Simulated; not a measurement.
**Band-structure calculation, with input and output: CO2**

The run: band-structure calculation of CO2 (P4₂/mnm, 6 atoms in the cell). Method and program: DFT, PBE, plane waves, PAW, no spin polarisation.

The structure derives from a Materials Project entry. The geometry comes from this level: r2scan-rvv10 (a point of a series of strains). It belongs to a series of runs on one base structure; here: hydrostatic strain +0.3%. Figures and captions count atoms from 1; the log counts them from 0 in places.

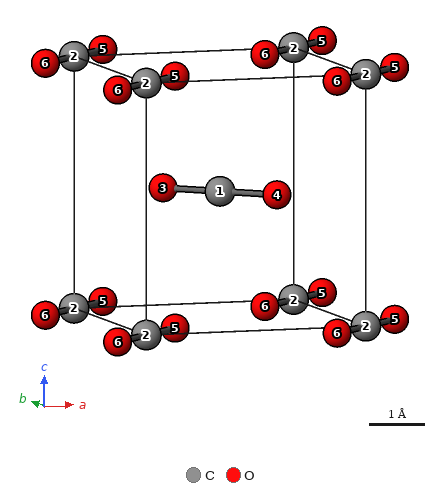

*The structure (ball-and-stick view of the cell of the calculation, seen slightly off an axis; atoms are numbered from 1 in the order of the input). An atom can appear more than once, as a periodic image.*

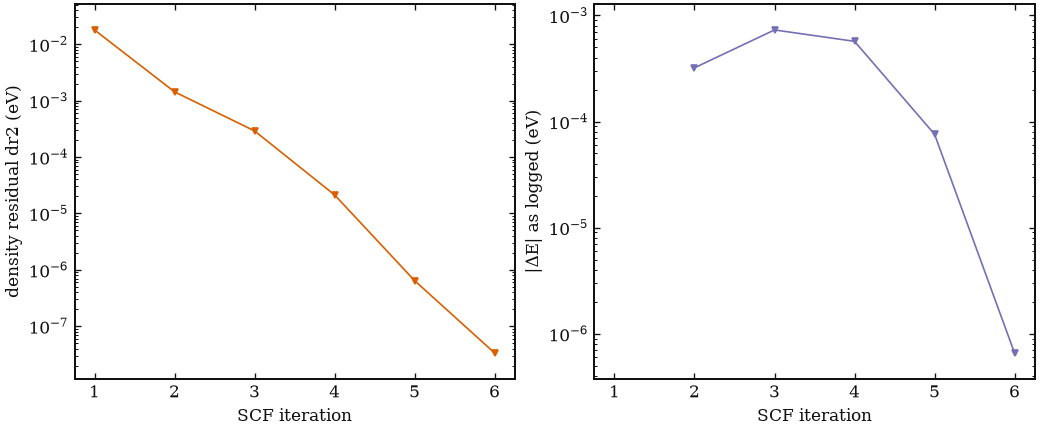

*Convergence of the self-consistent field: density residual dr2 and size of the energy change against the SCF iteration.*

The residual falls at every step.

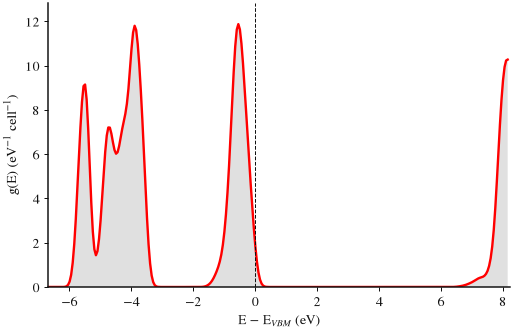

*Density of states (the curve is built from the levels of the k mesh with Gaussians 0.3 eV wide, which also blur the band edges), with energies from the valence-band top.*

There is a gap of 6.68 eV on the k-point mesh. Small ripples come from the finite k-point mesh.

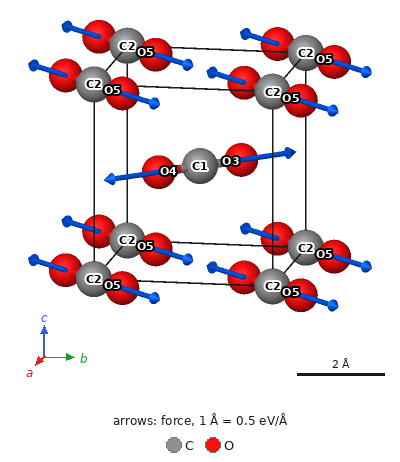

*Forces on the atoms as blue arrows (ball-and-stick view of the cell of the calculation, seen slightly off an axis; atoms are numbered from 1 in the order of the input).*

The largest act on all 4 O atoms (0.77 eV/Å). The geometry is not a stationary point of this energy.

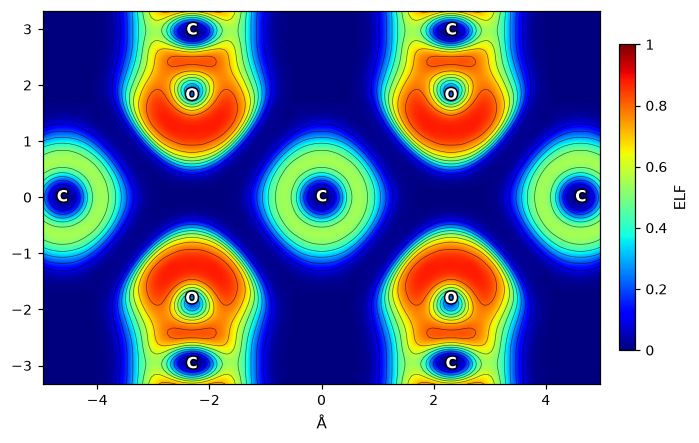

*ELF on the (11̄0) plane of the conventional cell.*

C–O (1.16 Å): the ELF peaks at about 0.80 between the atoms (inside overlapping PAW spheres, so only a guide) (a double or triple bond). The plotted fields are those of the smooth pseudo-waves, so they aren't physical inside the PAW spheres.

The input and output of the run follow.

## Input file
```yaml
crystal:
  lattice:
    - [4.2072315546, 0.0, 0.0]
    - [0.0, 4.2072315546, 0.0]
    - [0.0, 0.0, 4.6212335211]
  atoms:
    - { symbol: C, position: [0.5, 0.5, 0.5] }
    - { symbol: C, position: [0.0, 0.0, 0.0] }
    - { symbol: O, position: [0.3049420892, 0.6950579108, 0.5] }
    - { symbol: O, position: [0.6950579108, 0.3049420892, 0.5] }
    - { symbol: O, position: [0.1950579108, 0.1950579108, 0.0] }
    - { symbol: O, position: [0.8049420892, 0.8049420892, 0.0] }
kpoints:
  mp_grid: { grid: [6, 6, 6] }
  band_path:
    path:
      - [0.0, 0.0, 0.0]
      - [0.0, 0.5, 0.0]
      - [0.5, 0.5, 0.0]
      - [0.0, 0.0, 0.5]
      - [0.0, 0.5, 0.5]
      - [0.5, 0.5, 0.5]
      - [-0.5, -0.5, 0.479167]
    npoints: 1
hamiltonian:
  xc: pbe
scf:
  occupations: { method: fermi_dirac, width: 0.02 }
  n_extra_bands: 5
output:
  forces: true
  stress: true
  eigenvalues: true
  write_density: true
  write_potential: true
  elf: true
  volumetric_format: npy
```

Run as:
```bash
dft run input.yaml --threads 4 --pin off --max-ram 4608MiB --backend cpu --events-out ev --progress --plain --runs-dir out
```

## Output
```
scf.n_extra_bands = 5 over 16 filled bands (N_el = 32.0): the run solves 21 bands
Engine: dft, x86_64-unknown-linux-gnu
Pseudopotentials: kind: paw
Pseudopotential: C, paw, valence charge 4, recommended cutoff 420 eV (normal), C.paw
Pseudopotential: O, paw, valence charge 6, recommended cutoff 420 eV (normal), O.paw
Functional definition: PBE
  parameter kappa = 0.804
  parameter beta = 0.06672455060314922
  exchange = pbe_x(kappa = kappa, mu = beta*pi^2/3)
  correlation = pbe_c(beta = beta)
Crystal: 6 atoms, lattice volume = 81.800 Å³
Basis set: ecut = 420 eV, 1579 PW (Γ), exchange–correlation on 60×60×64 points (8 copies of the dense FFT grid, shifted against one another)
Bands: 21, of which v1, the nominal top of the filled ones, is band 16 counted from 1 (15 counted from 0)
Symmetry: 16 space group operations
Space group: P42/mnm (ITA 136), of the structure as read, at distance tolerance 4.3e-5 Å
k-points: 40 of 216
Non-local potential: C, projectors of the file, l = 0: 2, l = 1: 2, l = 2: 1
Non-local potential: O, projectors of the file, l = 0: 2, l = 1: 2, l = 2: 1
PAW form: soft (Blöchl's): semilocal exchange-correlation on the pseudo side does not see the compensation charge
PAW one-centre angular grid: C, 110 points (default); XC on 64 Gauss nodes
PAW one-centre angular grid: O, 110 points (default); XC on 64 Gauss nodes
Initial density: superposition of atomic densities (neutral atoms: chi_scale 0, normalization atom), corrected by the library's trained network
Initial wavefunctions: pseudopotential atomic-orbital guess
Functional: x = pbe(κ = 0.804, μ = 0.2195149727645171), c = pbe(β = 0.06672455060314922)
SCF iter   1: F=—  HF=-2769.666465 eV  |F-HF|=—  |Δ(HF+E_count)|=         —  Δρ=6.17e-3  dr2=1.79e-2  ethr=1.77e-3  ⟨swp⟩=6.3  Hψ=4126  notcnv=0
preconditioner: auto → Resta (q_TF=auto, 2.333 Å⁻¹)  ε∞=3.2  [insulator: Δε(μ)=6.646 eV  Ē_g=15.806 eV  σ=0.020 eV  W_gap=1.00  n_scr=18 (ndim 8)  ℏωp=23.2 eV  f_vac=0.137  D(μ)=0.00/eV (n_scr^D=0)  ε∞_Penn≈3.2]
SCF iter   2: F=—  HF=-2769.666144 eV  |F-HF|=—  |Δ(HF+E_count)|=   3.21e-4  Δρ=2.24e-3  dr2=1.43e-3  ethr=5.59e-5  ⟨swp⟩=2.0  Hψ=1880  notcnv=0  defer=40
SCF iter   3: F=—  HF=-2769.666874 eV  |F-HF|=—  |Δ(HF+E_count)|=   7.30e-4  Δρ=1.10e-3  dr2=2.90e-4  ethr=4.46e-6  ⟨swp⟩=2.6  Hψ=1459  notcnv=0  defer=40
SCF iter   4: F=—  HF=-2769.667443 eV  |F-HF|=—  |Δ(HF+E_count)|=   5.70e-4  Δρ=2.27e-4  dr2=2.13e-5  ethr=9.06e-7  ⟨swp⟩=2.7  Hψ=1501  notcnv=0  defer=40
SCF iter   5: F=—  HF=-2769.667368 eV  |F-HF|=—  |Δ(HF+E_count)|=   7.59e-5  Δρ=2.82e-5  dr2=6.44e-7  ethr=6.67e-8  ⟨swp⟩=2.2  Hψ=1352  notcnv=0  defer=40
SCF iter   6: F=-2769.667368 eV  HF=-2769.667368 eV  |F-HF|=3.29e-8  |Δ(HF+E_count)|=   6.58e-7  Δρ=8.19e-6  dr2=3.35e-8  ethr=3.13e-10  ⟨swp⟩=12.2  Hψ=6143  notcnv=0
SCF 1 converged in 6 iterations: F = -2769.667368 eV  dr2 = 3.35e-8
  greatest PAW one-centre occupation: 0.885 electrons in one spin orbital (limit 2), on the O atom at site 5 (counted from 0), in its partial waves of l = 0
NSCF: frozen V_eff on 7 k-points
SCF converged after 6 iterations
Free energy (F): -2769.667368 eV
Harris-Foulkes:  -2769.667368 eV  (|F-HF|=3.29e-8)
Internal energy: -2769.667368 eV  (E = F + TS)
E sigma→0 (E₀):  -2769.667368 eV
Fermi energy:    2.023862 eV
--- Per-component energies (eV) ---
  E_band       = -280.693197
  E_kinetic    = 873.384419
  E_local      = -2305.833098  (includes V_loc(G=0)·N_el)
  E_nonlocal   = 250.750975
  E_hartree    = 772.043676
  E_xc         = -383.559733
  E_vxc        = -484.801361  (∫ρ·V_xc dr)
  E_paw        = -832.345575  (= ΣΔE_a)
  E_vpaw       = -158.287657  (= ΣTr[D̂ρ^β])
  E_aug_tail   = 0.009805  (compensation charges beyond the density's cutoff)
  E_ewald      = -1144.117838
  E_smearing   = -0.000000  (= −TS)
  E_closure    = -0.000000  (closes the sum)
  Σ components = -2769.667368   (vs F -2769.667368, Δ=0.00e0)
--- Forces (eV/Å), atoms counted from 1 ---
  atom   1  C      0.00000000     0.00000000     0.00000000
  atom   2  C      0.00000000    -0.00000000     0.00000000
  atom   3  O     -0.54753755     0.54753755     0.00000000
  atom   4  O      0.54753755    -0.54753755     0.00000000
  atom   5  O      0.54753755     0.54753755     0.00000000
  atom   6  O     -0.54753755    -0.54753755     0.00000000
  max |Σ_I F_I| component: 1.11e-16 eV/Å
--- Stress (GPa, compression-positive) ---
        5.888000       0.000000       0.000000
        0.000000       5.888000       0.000000
        0.000000       0.000000       2.386434
  P = ⅓ Tr σ = 4.7208 GPa (47.208 kbar)
--- Band table (eV; the first three rows and the last of 40) ---
  k-point 0: bands = ["-22.1947", "-21.8681", "-20.9717", "-20.9717", "-7.0250", "-6.6408", "-6.2719", "-5.6975", "-5.6975", "-4.9073", "-4.9073", "-4.8241", "-2.7817", "-1.8817", "-1.8215", "-1.8215", "5.3393", "6.2155", "6.6816", "6.6816", "7.8808"]
  k-point 1: bands = ["-22.1730", "-21.8901", "-20.9715", "-20.9715", "-7.0661", "-6.7077", "-6.1210", "-5.6579", "-5.6579", "-4.9610", "-4.9610", "-4.8945", "-2.7259", "-1.9470", "-1.8218", "-1.8218", "5.5362", "6.3664", "6.7174", "6.7174", "7.6940"]
  k-point 2: bands = ["-22.1136", "-21.9501", "-20.9708", "-20.9708", "-7.0890", "-6.8634", "-5.7890", "-5.5526", "-5.5526", "-5.1021", "-5.0927", "-5.0927", "-2.5698", "-2.1208", "-1.8208", "-1.8208", "6.0364", "6.7904", "6.7904", "6.8470", "7.2295"]
  k-point 39: bands = ["-21.9456", "-21.9456", "-21.0491", "-21.0491", "-7.0654", "-7.0654", "-5.9590", "-5.9590", "-5.6492", "-5.6492", "-5.1676", "-5.1676", "-1.8524", "-1.8524", "-1.3408", "-1.3408", "6.4437", "6.4437", "7.1056", "7.1056", "10.2037"]
```

## File bands.tsv
```
# k_distance	band_0	band_1	band_2	band_3	band_4	band_5	band_6	band_7	band_8	band_9	band_10	band_11	band_12	band_13	band_14	band_15	band_16	band_17	band_18	band_19	band_20
# fermi_ev = 2.023862
# lock_threshold_ev = 1e-6
# [0, 0, 0] at k_distance = 0.000000
# [0, 0.5, 0] at k_distance = 0.746713
# [0.5, 0.5, 0] at k_distance = 1.493425
# [0, 0, 0.5] at k_distance = 2.749335
# [0, 0.5, 0.5] at k_distance = 3.496048
# [0.5, 0.5, 0.5] at k_distance = 4.242760
# [-0.5, -0.5, 0.479167] at k_distance = 6.354972
# levels_relative_to = fermi_ev
# free_energy_ev = -2769.667368
# largest_residual_norms_ev = 2.188e-4 3.030e-4 3.706e-4 4.017e-4 5.331e-4 5.958e-4 7.110e-4 7.773e-4 7.875e-4 8.567e-4 6.681e-4 7.608e-4 3.339e-4 3.166e-4 5.726e-4 6.511e-4 8.366e-4 1.214e-3 9.145e-4 1.538e-3 2.817e-3
0.000000	-24.218568	-23.891961	-22.995516	-22.995516	-9.048836	-8.664694	-8.295731	-7.721350	-7.721350	-6.931137	-6.931137	-6.847944	-4.805549	-3.905576	-3.845359	-3.845359	3.315482	4.191649	4.657776	4.657776	5.856977
0.746713	-24.020115	-24.020115	-23.030087	-23.030087	-8.810586	-8.810586	-7.937866	-7.937866	-7.604592	-7.604592	-7.210024	-7.210024	-3.903032	-3.903032	-3.850979	-3.850979	4.844631	4.844631	4.939067	4.939067	6.108211
1.493425	-23.972626	-23.972626	-23.074810	-23.074810	-8.820153	-8.820153	-8.231196	-8.231196	-7.499848	-7.499848	-7.284037	-7.284037	-4.042915	-4.042915	-3.366647	-3.366647	4.982056	4.982056	5.077114	5.077114	6.675858
2.749335	-24.055895	-24.055895	-22.994376	-22.994376	-9.039529	-9.039529	-7.490939	-7.490939	-7.444355	-7.444355	-7.215483	-7.215483	-4.373617	-4.373617	-3.844701	-3.844701	4.618022	4.618022	4.802879	4.802879	5.629845
3.496048	-24.009723	-24.009723	-23.038433	-23.038433	-8.710464	-8.710464	-8.512079	-8.512079	-7.328542	-7.328542	-6.926350	-6.926350	-4.285775	-4.285775	-3.624679	-3.624679	4.678973	4.678973	5.218897	5.218897	6.668900
4.242760	-23.969506	-23.969506	-23.072996	-23.072996	-9.089245	-9.089245	-7.982887	-7.982887	-7.673047	-7.673047	-7.191506	-7.191506	-3.876238	-3.876238	-3.364617	-3.364617	4.419836	4.419836	5.081753	5.081753	8.179792
6.354972	-23.969506	-23.969506	-23.072999	-23.072999	-9.088186	-9.088186	-7.985154	-7.985154	-7.670020	-7.670020	-7.192869	-7.192869	-3.876986	-3.876986	-3.364373	-3.364373	4.421813	4.421813	5.081806	5.081806	8.171408
```

## File rho_z.tsv
```
# z_ang	rho[e/angstrom^3]
# format = dft-planar-average/11
# lattice	4.207231555	0.000000000	0.000000000
# lattice	0.000000000	4.207231555	0.000000000
# lattice	0.000000000	0.000000000	4.621233521
# sites	6
# site	6	2.103615777	2.103615777	2.310616761
# site	6	0.000000000	0.000000000	0.000000000
# site	8	1.282961980	2.924269575	2.310616761
# site	8	2.924269575	1.282961980	2.310616761
# site	8	0.820653797	0.820653797	0.000000000
# site	8	3.386577757	3.386577757	0.000000000
0.000000	9.200941e-1
0.144414	8.558257e-1
0.288827	6.838137e-1
0.433241	4.686689e-1
0.577654	2.875836e-1
0.722068	1.705272e-1
0.866481	1.035212e-1
1.010895	6.977964e-2
1.155308	5.967156e-2
1.299722	6.977964e-2
1.444135	1.035212e-1
1.588549	1.705272e-1
1.732963	2.875836e-1
1.877376	4.686689e-1
2.021790	6.838137e-1
2.166203	8.558257e-1
2.310617	9.200941e-1
2.455030	8.558257e-1
2.599444	6.838137e-1
2.743857	4.686689e-1
2.888271	2.875836e-1
3.032684	1.705272e-1
3.177098	1.035212e-1
3.321512	6.977964e-2
3.465925	5.967156e-2
3.610339	6.977964e-2
3.754752	1.035212e-1
3.899166	1.705272e-1
4.043579	2.875836e-1
4.187993	4.686689e-1
4.332406	6.838137e-1
4.476820	8.558257e-1
```

## Key numbers

```json
{"quantity": "outcome", "value": "converged"}
{"quantity": "space group (tolerance 0.01 Å)", "value": "P4₂/mnm (136)"}
{"quantity": "electrons treated", "value": "32"}
{"quantity": "free energy", "value": "−2769.6674 eV"}
{"quantity": "Fermi energy", "value": "2.024 eV"}
{"quantity": "gap on the k-point mesh", "value": "6.68 eV"}
{"quantity": "pressure", "value": "4.72 GPa"}
{"quantity": "largest force (length of the vector)", "value": "0.774 eV/Å"}
{"quantity": "hardware", "value": "4 threads of AMD EPYC (Zen 3), 32 GiB of memory available, shared host"}
{"quantity": "wall time", "value": "1.3 s (CPU time 4.3 s)"}
{"quantity": "peak memory", "value": "0.44 GiB"}
```
